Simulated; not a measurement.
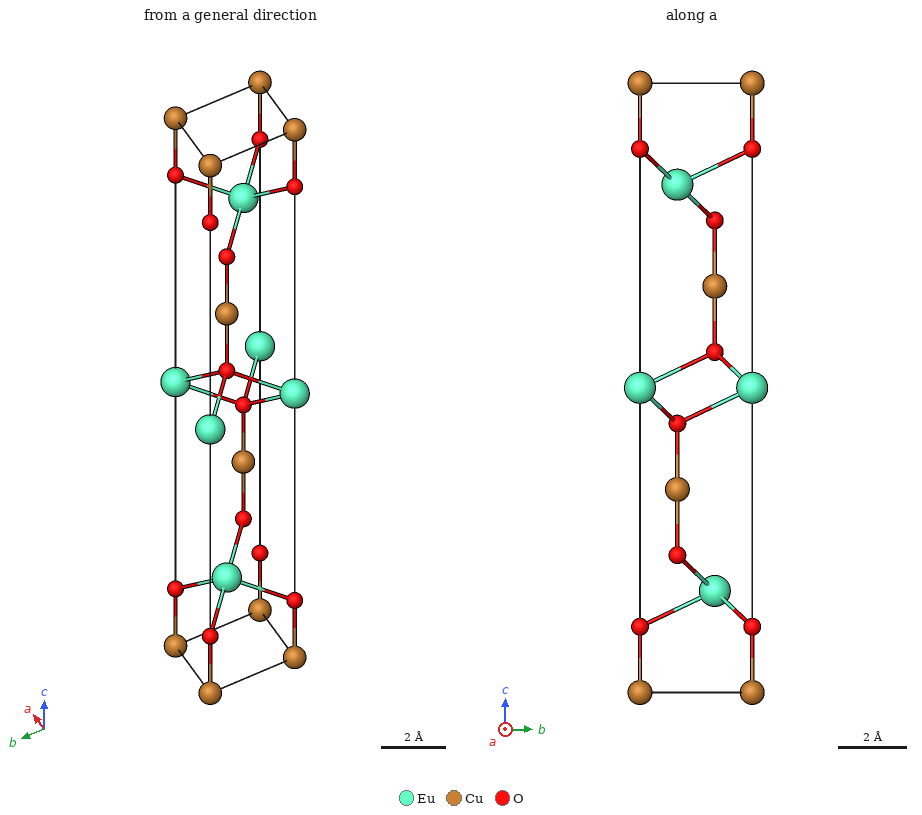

Shown here is a ball-and-stick view of the crystal, taken from a general direction and along the a axis. The box is the conventional unit cell; atoms on or close to its faces, edges and corners are drawn wherever they repeat.

> Determine the stoichiometry.

EuCuO₂. The cell holds 3 Eu, 3 Cu, 6 O, counting shared atoms by their share.

> To which lattice type does it belong?

Rhombohedral (trigonal R) lattice; the crystal system is trigonal.

> Give the prototype.

Delafossite (3R) type.

> What is O bonded to?

Three Eu and one Cu in a distorted tetrahedral arrangement (about 2.5 Å to Eu, 2.0 Å to Cu).

> What kind of network do the bonds form?

The bonds build a three-dimensional framework.

The model was built from a structure as deposited in the Crystallography Open Database. The cell was then strained or its atoms displaced on purpose. A calculation with the program used it as input.

At this level of theory the cell isn't at rest (stretched, at -20 GPa and force components up to 0.9 eV/Å), so its distances can differ from those at equilibrium, the more so the softer the solid.

The run behind this (4 atoms in its input) took 9.3 s (wall time) on 2 threads of Arm Neoverse V1, with a peak memory of 0.47 GiB. Launch command: `dft run input.yaml --threads 2 --pin off --max-ram 6144MiB --backend cpu --events-out ev --progress --plain --runs-dir out`. The host was shared, so the time is rough. The program was a development build.
